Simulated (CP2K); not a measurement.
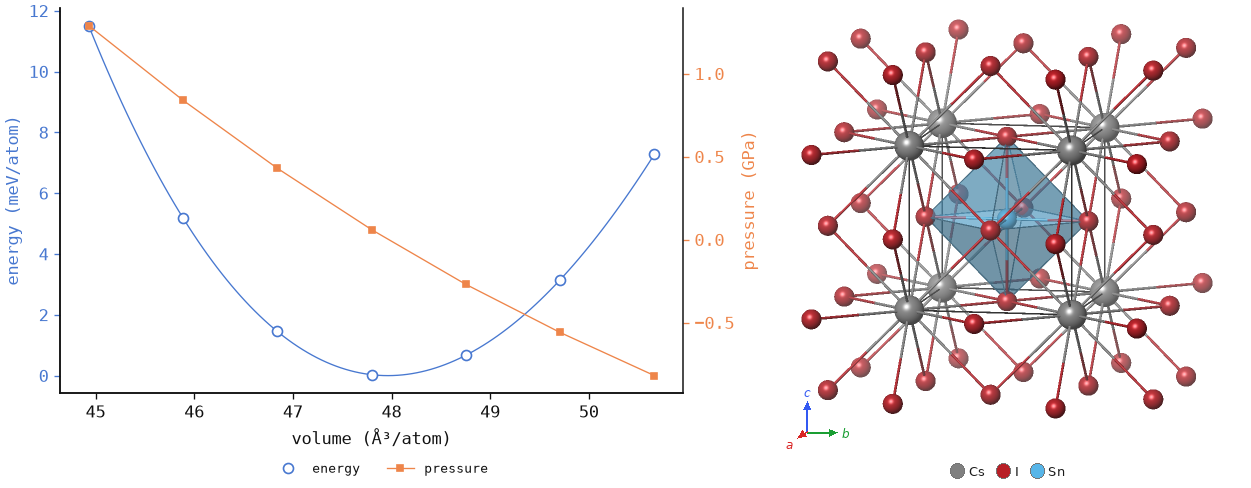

The figure shows the energy and pressure against volume for CsSnI₃, space group Pm-3m (No. 221). The conventional cell is drawn beside the plot.

The given structure:
```xyz
5
Lattice="6.2057 0.0000 0.0000 0.0000 6.2057 0.0000 0.0000 0.0000 6.2057" Properties=species:S:1:pos:R:3 pbc="T T T"
Cs    0.0000    0.0000    0.0000
I     3.1029    3.1029    0.0000
I     3.1029    0.0000    3.1029
I     0.0000    3.1029    3.1029
Sn    3.1029    3.1029    3.1029
```

How it was computed, with CP2K 2026.2: DFT in Gaussian orbitals with a plane-wave density, no spin polarisation; energies at scaled volumes of the given cell, shape and fractions fixed, counted from the fit's minimum, third-order Birch-Murnaghan fit. Level: PBEsol.

- k mesh: 5×5×5
- occupations: Fermi–Dirac
- smearing width: 0.0259 eV
- potentials: GTH PBE with UZH TZVP basis
- density cutoff: 6123 eV
- program settings: ngrids 5, basis sets Cs TZVP-MOLOPT-PBE-GTH-q9, basis sets I TZVP-MOLOPT-PBE-GTH-q7, basis sets Sn TZVP-MOLOPT-PBE-GTH-q4, cutoff ry 450 Ry

Q: What equilibrium volume and bulk modulus follow from the curve?

A: A third-order Birch–Murnaghan fit gives V0 = 47.96 Å³/atom, B0 = 17 GPa and B′ = 4.7.

Q: What does the pressure do across the range?

A: It falls from 1.29 GPa at volume 44.93 Å³/atom to −0.82 GPa at 50.66 Å³/atom, and changes sign near 47.97 Å³/atom.

Cost: the PBEsol equation of state behind this (5 atoms in its input) took 2.8 min of wall time on 2 threads of Intel Xeon at 2.7 GHz. The host was shared with other jobs, which can slow a run.
